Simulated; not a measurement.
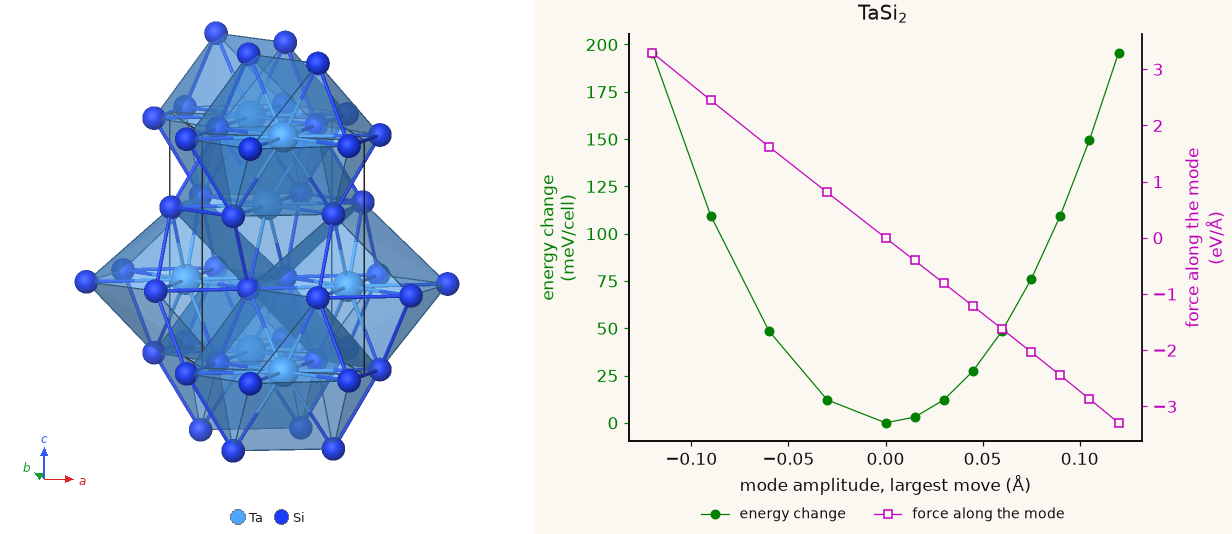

Plotted: energy change and force along the mode against mode amplitude for TaSi₂, space group P6_422 (No. 181). The cell is drawn beside the plot.

The given structure:
```yaml
crystal:
  lattice:
    - [4.76099, 0.00000, 0.00000]
    - [-2.38050, 4.12314, 0.00000]
    - [0.00000, 0.00000, 6.55614]
  atoms:
    - { symbol: Ta, position: [0.50000, 0.00000, 0.00000] }
    - { symbol: Ta, position: [0.50000, 0.50000, 0.66667] }
    - { symbol: Ta, position: [0.00000, 0.50000, 0.33333] }
    - { symbol: Si, position: [0.15928, 0.31857, 0.00000] }
    - { symbol: Si, position: [0.84072, 0.15928, 0.66667] }
    - { symbol: Si, position: [0.68143, 0.84072, 0.33333] }
    - { symbol: Si, position: [0.84072, 0.68143, 0.00000] }
    - { symbol: Si, position: [0.15928, 0.84072, 0.66667] }
    - { symbol: Si, position: [0.31857, 0.15928, 0.33333] }
```

Displacement pattern for amplitude 1 (x, y, z for each atom, in the order of the cell):
```tsv
atom	x	y	z
Ta1	0.00	1.00	0.00
Ta2	0.87	-0.50	0.00
Ta3	-0.87	-0.50	0.00
Si4	0.00	0.76	0.00
Si5	0.66	-0.38	0.00
Si6	-0.66	-0.38	0.00
Si7	0.00	0.76	0.00
Si8	0.66	-0.38	0.00
Si9	-0.66	-0.38	0.00
```

Method: a normal mode of the cell frozen into a crystal at growing amplitude, by plane-wave density functional theory with PAW datasets, free energies less that of the undisturbed cell; scalar-relativistic. Level: PBEsol, no spin polarisation.

```tsv
setting	value
wave cutoff	420 eV
k mesh	12×12×6
occupations	Gaussian
smearing width	0.15 eV
k shift	(0, 0, 0) (mesh steps)
start	relaxed
```

The points at mode amplitude −0.09, −0.03, 0.06 and 0.12 follow from computed ones by symmetry.

**Is the given structure stable along this path?**

Yes: the energy rises on both sides of the starting structure, which is therefore a minimum along this path.

**How does the force along the mode vary with mode amplitude?**

It falls from 3.29 eV/Å at mode amplitude −0.120 Å to −3.29 eV/Å at 0.120 Å, and changes sign near 0.000 Å.

Run times: 9 of the runs behind this (PBEsol single point; inputs of 9 atoms) took 18 to 60 s of wall time each (median 18 s), on 2 threads of AMD EPYC (Zen 3) or Arm Neoverse V2. Launch command: `dft run input.yaml --threads 2 --pin off --max-ram 5120MiB --backend cpu --events-out ev --progress --plain --runs-dir out`. The hosts were shared with other jobs. The program was a development build.
